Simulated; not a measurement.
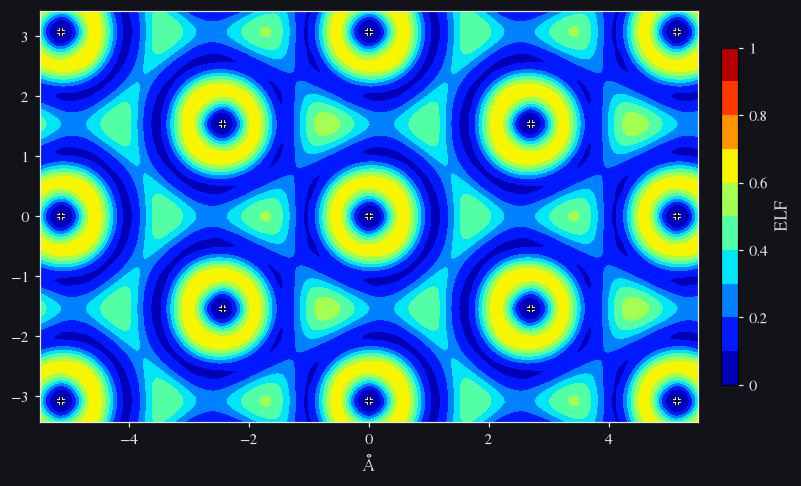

The ELF on a plane through atoms (crosses mark nuclei in the plane).

Method: DFT r2SCAN, scalar-relativistic, plane waves, PAW.

Candidates:
A. Ti2C, a = 3.08 Å, b = 5.14 Å, c = 5.33 Å, α = 99.96°, β = 90.00°, γ = 107.43°. Space group R-3m; a cell that goes back to a database of computed crystals (as listed there, or changed since), not necessarily the ambient phase; computed without spin polarisation.
B. GaP, a = 5.45 Å, b = 5.45 Å, c = 5.45 Å, α = 90.00°, β = 90.00°, γ = 90.00°. Space group F-43m.

### Which system is this?

Candidate A: Ti2C on the (101) plane of the calculation cell, which holds Ti. Ti–Ti (2.88 Å): the ELF is about 0.20 at the midpoint; no localised pair shows between them.

Run times: of two timed runs behind this (inputs of 2 to 6 atoms), the shorter needed 9.9 s of wall time and the longer 45 s, on 1 to 2 threads of Arm Neoverse V1 or Arm Neoverse V2. The hosts were shared, so the times are rough. The program was a development build.
